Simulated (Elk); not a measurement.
Cell and atoms:

```cif
data_structure
_symmetry_space_group_name_H-M 'F m -3 m'
_symmetry_Int_Tables_number 225
_cell_length_a 5.8817
_cell_length_b 5.8817
_cell_length_c 5.8817
_cell_angle_alpha 90.000
_cell_angle_beta 90.000
_cell_angle_gamma 90.000
_cell_volume 203.47
loop_
_atom_site_label
_atom_site_type_symbol
_atom_site_symmetry_multiplicity
_atom_site_Wyckoff_symbol
_atom_site_fract_x
_atom_site_fract_y
_atom_site_fract_z
_atom_site_occupancy
Hg1 Hg 4 a 0.00000 0.00000 0.00000 1
Te1 Te 4 b 0.50000 0.00000 0.00000 1
```

### Work out the structure from the coordinates.

The formula is HgTe. It is face-centred cubic, space group Fm-3m (No. 225). It adopts the structure known as rock salt (NaCl type). The cell comprises 4 formula units: 4 Hg, 4 Te. The polyhedra are HgTe6 octahedra; they share corners and edges. The neighbours of Hg are six Te in an octahedral arrangement at 2.94 Å. The neighbours of Te are six Hg in an octahedral arrangement at 2.94 Å. The bonds build a three-dimensional framework.

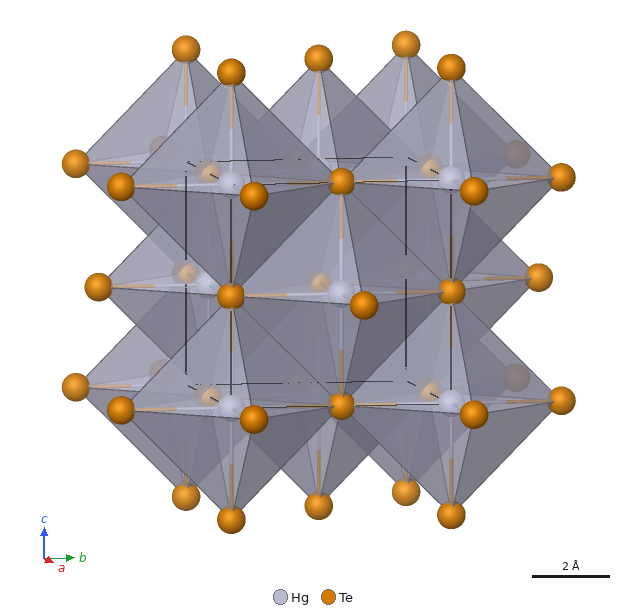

The figure gives a polyhedral picture of the atoms, viewed slightly off an axis. The edges of the conventional unit cell are marked. Some neighbours outside the box are added. Colours: mercury light grey, tellurium orange.

Provenance: a structure as deposited in the Crystallography Open Database. The cell was then strained or its atoms displaced on purpose. Elk was used for an electronic-structure calculation on it.

Time and hardware: the Elk run behind this (2 atoms in its input) needed 56 s of wall time on one thread of Arm Neoverse N1. Command: `OMP_NUM_THREADS=1 elk`. The host was shared, so the time is rough.
